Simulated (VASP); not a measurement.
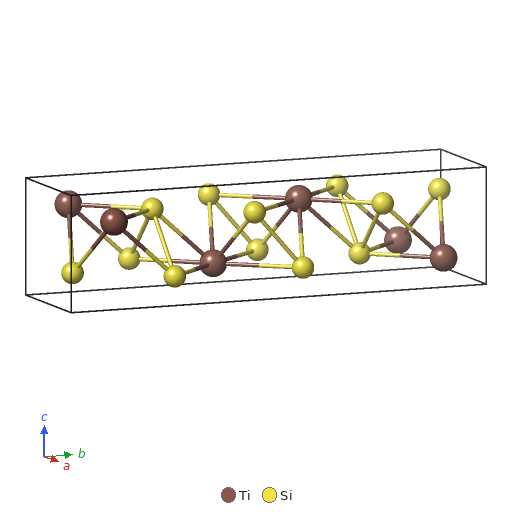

System: TiSi₂, space group Cmcm (No. 63). The picture shows the conventional cell.

Input file:
```
SYSTEM = TiSi2
ALGO = Normal ; EDIFF = 1E-7
ENCUT = 520 ; GGA = PS
ISIF = 2 ; ISMEAR = -1
KPAR = 2 ; LASPH = .TRUE.
LCHARG = .TRUE. ; LREAL = .FALSE.
LVHAR = .TRUE. ; LWAVE = .FALSE.
NBANDS = 29 ; NELM = 100
PREC = Accurate ; SIGMA = 0.05
```

Launched with:
```bash
cat potpaw_PBE.64/Ti_sv/POTCAR potpaw_PBE.64/Si/POTCAR > POTCAR
mpirun -np 2 vasp_std > vasp.out
```

Computed with VASP 6.6.1: plane-wave DFT, no spin polarisation; energies at scaled volumes of the given cell, shape and fractions fixed, counted from the fit's minimum, third-order Birch-Murnaghan fit. Level: PBEsol.

k mesh 8×8×8; occupations Fermi–Dirac; smearing width 0.05 eV; potentials VASP PAW PBE potentials, recommended; wave cutoff 520 eV.

Describe the result: the energy and pressure against volume. The volume takes the values 13.33, 13.61, 13.89, 14.18, 14.46, 14.75, 15.03 Å³/atom.

A third-order Birch–Murnaghan fit gives V0 = 13.98 Å³/atom, B0 = 148 GPa and B′ = 4.2. The energy is 15.44 meV/atom at volume 13.33 Å³/atom and 31.97 meV/atom at 15.03 Å³/atom; the lowest computed point is at volume 13.89 Å³/atom (0.26 meV/atom). The pressure falls from 7.84 GPa at volume 13.33 Å³/atom to −9.22 GPa at 15.03 Å³/atom, and changes sign near 13.98 Å³/atom.

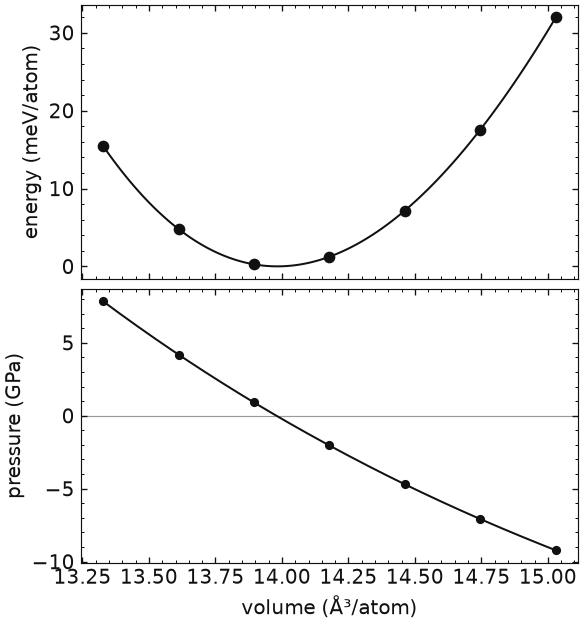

Limits of the calculation: the atomic fractions, and in a volume scan the shape, are frozen while scaling, which makes layered, chain and framework solids too stiff.

Wall-clock times with 6 atoms in the input: PBEsol single point, 2.4 min; PBEsol equation of state (7 runs), 3.2 to 25 min each. They ran on 2 MPI ranks of Intel Xeon 6975P-C (Granite Rapids). The times give a sense of scale, and aren't a controlled comparison. The hosts were shared with other jobs, which can slow a run.
